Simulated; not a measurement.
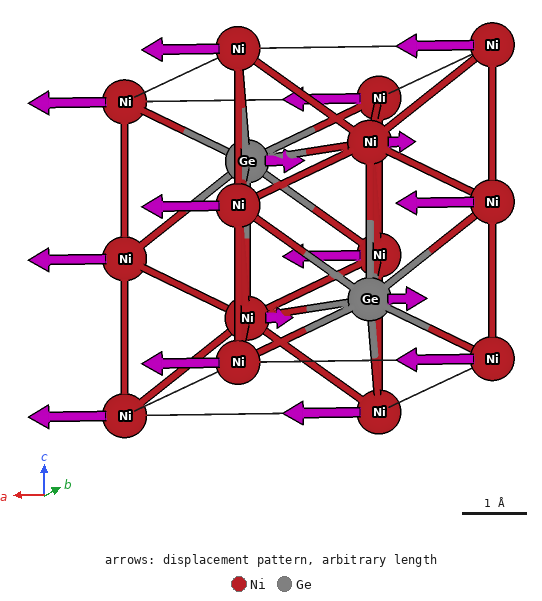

Phonons of solid Ni2Ge, space group P6₃/mmc (No. 194), at the zone centre. The optical levels lie at 90 (×2), 93, 112, 114 (×2), 158, 169 (×2), 196, 248, 276 (×2), 281 (×2) cm⁻¹. One mode is drawn. The purple arrows give the relative displacements of the atoms. A ball-and-stick model of the cell of the calculation, seen from a free direction.

These are results of DFT PBE, scalar-relativistic, plane waves, PAW, not measurements. (plane-wave cutoff 420 eV; k-point mesh 12 × 12 × 8; occupations fermi dirac; smearing width 0.15 eV; no spin polarisation)

The frequencies depend somewhat on the k-mesh and the smearing.

Q: Which of these frequencies is the drawn mode's?

A: The level at 169 cm⁻¹. This is the E₁u mode (doubly degenerate; one member of the set is drawn), optical level 6 of 10, counted from below, infrared-active by symmetry. The Ni (2a) sublattice moves against the Ge and Ni (2d) sublattices, along a; the kinetic energy is shared as Ni 78 %, Ge 22 %. In this calculation the crystal has no gap, so free carriers would screen its infrared response.

The PBE phonon run behind this took 44 min on one thread of Intel Xeon 6975P-C (Granite Rapids), with a peak memory of 2.4 GiB. Command: `dft run input.yaml --threads 1 --pin off --max-ram 2560MiB --backend cpu --events-out ev --progress --plain --runs-dir out`. The host was shared, and the program was a development build.
